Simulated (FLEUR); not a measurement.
# Energy of Ga along an even scaling of the cell

System: Ga (Cmcm, 2 atoms in the cell).
Method: Kohn-Sham DFT of a periodic cell, LDA, all-electron, no spin polarisation (FLEUR MaX-R8.1 (later development tree)).

The 5 runs differ only in the geometry, by an even scaling of the cell at fixed fractional positions. The structure derives from an entry of the Crystallography Open Database.

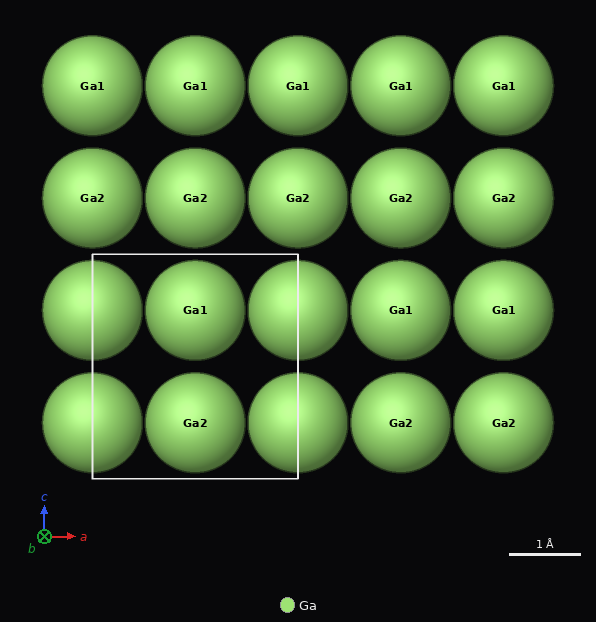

Figure 1. The structure of run 3 (spheres-only view of the cell 2 times as large as that of the calculation, set on its symmetry axes, repeated 2 × 1 × 2, along the b axis; atoms are numbered from 1 in the order of the input). An atom can appear more than once, as a periodic image.

### Input of run 3
```
<?xml version="1.0" encoding="UTF-8" standalone="no"?>
<fleurInput fleurInputVersion="0.39">
   <comment>
      Ga                                                                                                  
   </comment>
   <calculationSetup>
      <cutoffs Kmax="4.3" Gmax="13.3" GmaxXC="13.3" numbands="0"/>
      <scfLoop itmax="60" minDistance="0.00001" maxIterBroyd="15" imix="Anderson" alpha="0.05" precondParam="0.0" spinf="2.0" sdNocoIR="T"/>
      <coreElectrons ctail="T" frcor="F" kcrel="0" coretail_lmax="0"/>
      <xcFunctional name="vwn" relativisticCorrections="F"/>
      <magnetism jspins="1"/>
      <soc l_soc="F" theta="0.0" phi="0.0" spav="F"/>
      <expertModes spex="0" secvar="F"/>
      <geometryOptimization l_f="F" forcealpha="1.0" forcemix="BFGS" epsdisp="0.00001" epsforce="0.00001"/>
      <ldaU l_linMix="F" mixParam="0.05" spinf="1.0"/>
   </calculationSetup>
   <cell>
      <bzIntegration valenceElectrons="42.0" mode="hist" fermiSmearingEnergy="0.00183747">
         <kPointListSelection listName="default-1"/>
         <!-- k-points included here -->
         <xi:include xmlns:xi="http://www.w3.org/2001/XInclude" href="kpts.xml"> </xi:include>
      </bzIntegration>
      <!-- symmetry operations included here -->
      <xi:include xmlns:xi="http://www.w3.org/2001/XInclude" href="sym.xml"> </xi:include>
      <bulkLattice scale="1.0000000000">
         <bravaisMatrix>
            <row-1>    2.7401028806699999    -7.6817366964990006     0.0000000000000000</row-1>
            <row-2>    2.7401028806699999     7.6817366964990006     0.0000000000000000</row-2>
            <row-3>    0.0000000000000000     0.0000000000000000     5.9904318149819993</row-3>
         </bravaisMatrix>
      </bulkLattice>
   </cell>
   <atomSpecies>
      <species name="Gallium (Ga)" element="Ga" atomicNumber="31">
         <mtSphere radius="2.28" gridPoints="777" logIncrement="0.016"/>
         <atomicCutoffs lmax="9" lnonsphr="9"/>
         <electronConfig flipSpins="F">
            <coreConfig>(1s1/2) (2s1/2) (2p1/2) (2p3/2)</coreConfig>
            <valenceConfig>(3s1/2) (3p1/2) (3p3/2) (4s1/2) (3d3/2) (3d5/2) (4p1/2) (4p3/2)</valenceConfig>
            <stateOccupation state="(4p1/2)" spinUp="0.166667" spinDown="0.166667"/>
            <stateOccupation state="(4p3/2)" spinUp="0.333333" spinDown="0.333333"/>
         </electronConfig>
         <energyParameters s="4" p="4" d="3" f="4"/>
         <lo type="SCLO" l="0" n="3" eDeriv="0"/>
         <lo type="SCLO" l="1" n="3" eDeriv="0"/>
         <lo type="SCLO" l="1" n="3" eDeriv="1"/>
         <lo type="HELO" l="2" n="4" eDeriv="0"/>
         <lo type="HELO" l="2" n="4" eDeriv="1"/>
         <lo type="SCLO" l="3" n="4" eDeriv="2"/>
      </species>
   </atomSpecies>
   <atomGroups>
      <atomGroup species="Gallium (Ga)">
         <relPos label="                   1">.1330000000 -.1330000000 -1.000/4.000</relPos>
         <relPos label="                   2">-.1330000000 .1330000000 1.000/4.000</relPos>
         <force calculate="T" relaxXYZ="TTT"/>
      </atomGroup>
   </atomGroups>
   <output dos="F" band="F" slice="F">
      <checks vchk="F" cdinf="F"/>
      <bandDOS minEnergy="-.5*Htr" maxEnergy="0.5*Htr" sigma="0.015" storeEVData="T"/>
      <vacuumDOS vacdos="F" integ="F" star="F" nstars="0" locx1="0.0" locy1="0.0" locx2="0.0" locy2="0.0" nstm="0" tworkf="0.0"/>
      <unfoldingBand unfoldBand="F" supercellX="1" supercellY="1" supercellZ="1"/>
      <plotting iplot="0" polar="F">
         <plot TwoD="T" vec1="  1.0  0.0  0.0" vec2="  0.0  1.0  0.0" vec3="  0.0  0.0  1.0" zero="  0.0  0.0  0.0" file="plot"/>
      </plotting>
      <chargeDensitySlicing numkpt="0" minEigenval="0.0" maxEigenval="0.0" nnne="0" pallst="F"/>
      <specialOutput eonly="F"/>
      <moessbauerParams electricFieldGradient="T" isomerShift="T" coreHyperfine="T" valenceHyperfine="T"/>
      <magneticCircularDichroism mcd="F" energyLo="-10.0" energyUp="0.0"/>
   </output>
  <!-- We include the file relax.xml here to enable relaxations (see documentation) -->
  <xi:include xmlns:xi="http://www.w3.org/2001/XInclude" href="relax.xml"> <xi:fallback/> </xi:include>
</fleurInput>
```

Command:
```bash
inpgen -f crystal.txt -profile fastHighL; fleur_MPI
```

Lattice vectors (Å) and fractional positions of run 3:
```
   1.450000   -4.065000    0.000000
   1.450000    4.065000    0.000000
   0.000000    0.000000    3.170000
Ga  0.133000  0.867000  0.750000
Ga  0.867000  0.133000  0.250000
```

Run 2 has the same physical settings and fractional positions; its lattice vectors (Å) are:
```
   1.430403   -4.010061    0.000000
   1.430403    4.010061    0.000000
   0.000000    0.000000    3.127157
```

### Results, with one run withheld

| run | volume per atom (Å³) | free energy per atom, from the lowest run given (meV) |
| --- | --- | --- |
| 1 | 17.564 | 0.00 |
| 2 | 17.937 | ? |
| 3 | 18.685 | 17.94 |
| 4 | 19.432 | 40.94 |
| 5 | 19.806 | 54.93 |

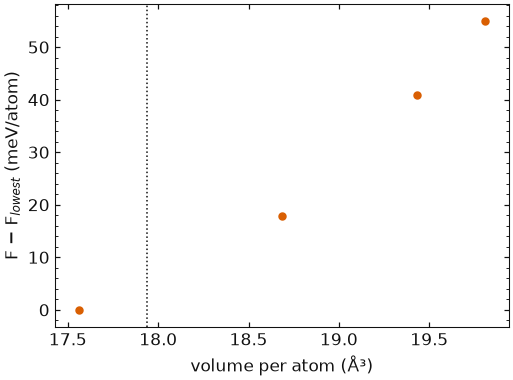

Figure 2. Free energy per atom of the runs given; the dotted line marks run 2.

Estimate the energy of run 2 from the others.

A quadratic polynomial in V^(−2/3) (the Birch–Murnaghan form), fitted to the 4 runs given, misses them by at most 0.07 meV per atom. With x = V^(−2/3) − 0.14124 Å⁻², it reads F = 22.074 − 5540 x + 3.3627e+05 x² (meV per atom). At run 2 it gives 3.47 meV per atom, and the run itself gives 3.35. The fit has no minimum inside this range.

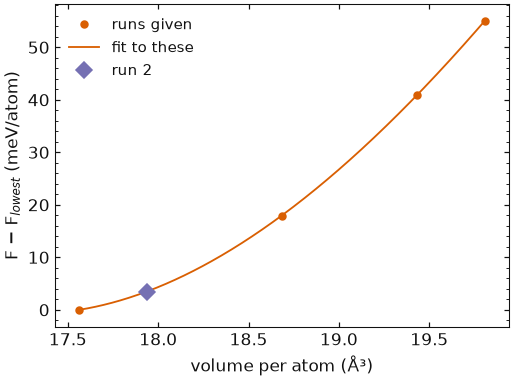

Figure 3. The fit and the withheld run.

### Output (run 2)
```
Welcome to FLEUR        (www.flapw.de)
      MaX-Release 8.1          (www.max-centre.eu)

 ========== k-point set info ==========
 Selected k-point list: default-1
 k-point list type: mesh
 10 x 10 x 8
 Number of k points: 155

 ------------Calculation Setup---------------------------
 Number of MPI-tasks      :            1
 Number of PE/node        :            1
 Number of OMP-threads    :            1
 Most efficient MPI parallelization for:
           1           5          31         155
 Additional eigenvalue parallelization possible
 Number of basis functions:          424
 Approximate size of matrices (H+S) per k-point:         0.003 GB
 --------------------------------------------------------

 Iteration:     1   Distance:       5.62111247 me/bohr^3

 Iteration:     2   Distance:       4.99640572 me/bohr^3

 Iteration:     3   Distance:       2.48504718 me/bohr^3

 Iteration:     4   Distance:       0.38611840 me/bohr^3

 Iteration:     5   Distance:       0.43422610 me/bohr^3

 Iteration:     6   Distance:       0.06434946 me/bohr^3

 Iteration:     7   Distance:       0.03337317 me/bohr^3

 Iteration:     8   Distance:       0.03132737 me/bohr^3

 Iteration:     9   Distance:       0.00111101 me/bohr^3

 Iteration:    10   Distance:       0.00116711 me/bohr^3

 Iteration:    11   Distance:       0.00006786 me/bohr^3

 Iteration:    12   Distance:       0.00000947 me/bohr^3

 ********************************************************************
 Run finished successfully
 Stop message:
   all done
 ********************************************************************
```

Timing: 5 timed runs behind this (LDA equation of state; inputs of 2 atoms) took 94 s to 2.2 min of wall time each (median 2 min), on one thread of Arm Neoverse V2. The hosts were shared with other jobs.
